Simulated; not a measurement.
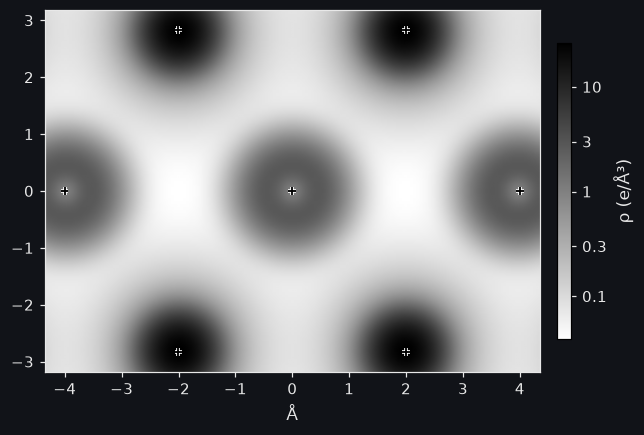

The valence charge density (pseudo) on a plane through atoms (crosses mark nuclei in the plane).

Level of theory: DFT r2SCAN, scalar-relativistic, plane waves, PAW.

Candidates:
A. SrCd, a = 4.00 Å, b = 4.00 Å, c = 4.00 Å, α = 90.00°, β = 90.00°, γ = 90.00°. Space group Pm-3m.
B. SrAl2H2, a = 4.89 Å, b = 4.89 Å, c = 4.34 Å, α = 90.00°, β = 90.00°, γ = 120.00°. Space group P-3m1; changed on purpose from its base cell (strain +0.080 along x and y, -0.080 along z, atoms carried along); not relaxed (largest force 1.3 eV/Å); computed pressure about −2 GPa in this cell.
C. MnSe, a = 4.12 Å, b = 4.12 Å, c = 5.53 Å, α = 90.00°, β = 90.00°, γ = 90.00°. Space group I-4m2; changed on purpose from its base cell (strain +0.000 along x and y, -0.050 along z, atoms carried along); computed pressure about 7 GPa in this cell; spin-polarised.

### Which candidate gave the map?

Candidate A: SrCd on the (011̄) plane of the conventional cell, which holds Sr and Cd. Sr–Cd (3.47 Å): ρ at the midpoint is about 0.09 e/Å³.

Run times: of two of the runs behind this (r2SCAN single point; inputs of 2 to 5 atoms), the shorter took 38 s of wall time and the longer 92 s, on one thread of Arm Neoverse V1. The hosts were shared, and the program was a development build.
